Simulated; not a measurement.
System: Ga₂O₃.

```
Ga O
1.0
    12.45419    0.00000    0.01245
     0.00000    3.08329    0.00000
    -1.39798    0.00000    5.70894
Ga O
8 12
Cartesian
  3.2943 0.0000 3.9196
  9.5214 1.5416 3.9258
  1.5348 1.5416 1.7956
  7.7619 0.0000 1.8018
  4.8201 1.5416 1.1770
  11.0472 0.0000 1.1832
  0.0090 0.0000 4.5382
  6.2361 1.5416 4.5444
  -0.9896 1.5416 4.2436
  5.2375 0.0000 4.2498
  5.8187 0.0000 1.4716
  12.0458 1.5416 1.4778
  3.4547 1.5416 2.4913
  9.6818 0.0000 2.4975
  1.3744 0.0000 3.2239
  7.6015 1.5416 3.2301
  1.8837 0.0000 0.6255
  8.1108 1.5416 0.6317
  2.9454 1.5416 5.0897
  9.1725 0.0000 5.0959
```

Space group C2/m; a cell that goes back to a database of computed crystals (as listed there, or changed since), not necessarily the ambient phase.

Theory: DFT PBE, scalar-relativistic, plane waves, PAW.

> What will maps of the valence pseudo-density and electron localisation function show?

Ga–O (1.97 Å): ρ is about 0.64 e/Å³ halfway; the ELF peaks at about 0.85 in the valence shell of O, 0.6 Å from its nucleus, and is about 0.35 at the midpoint.
Ga–O (2.11 Å): the density is about 0.47 e/Å³ at the midpoint; the ELF peaks at about 0.85 in the valence shell of O, 0.6 Å from its nucleus, and is about 0.25 at the midpoint: no localised pair shows between them.

> Metal or insulator at this level of theory?

It is gapped, with a Kohn–Sham gap of 2.0 eV on the k-point mesh, an upper bound to the gap of this method.

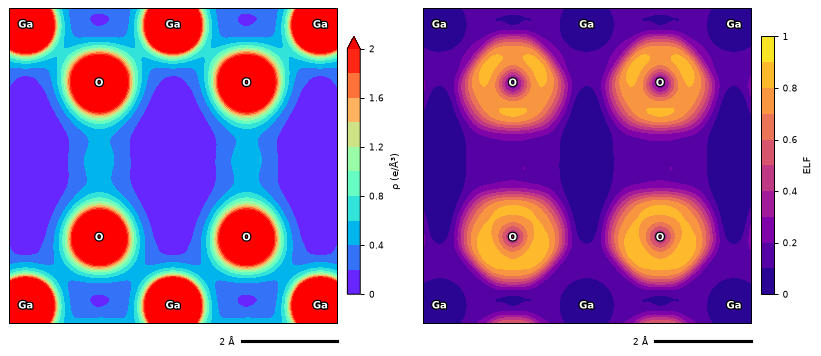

Computed valence pseudo-density and electron localisation function on the (100) plane of the conventional cell, in this order. Atoms just off the plane (Ga, 0.8 Å away) can leave unmarked features too.

Cost: the PBE cell relaxation behind this (10 atoms in its input) took 2.6 min on 8 threads of Intel Xeon at 2.5 GHz (Skylake/Cascade Lake), with a peak memory of 1.2 GiB. The command was `dft run input.yaml --threads 8 --pin off --max-ram 20480MiB --backend cpu --events-out ev --progress --plain --runs-dir out`. The host was shared, so the time is rough. The program was a development build.
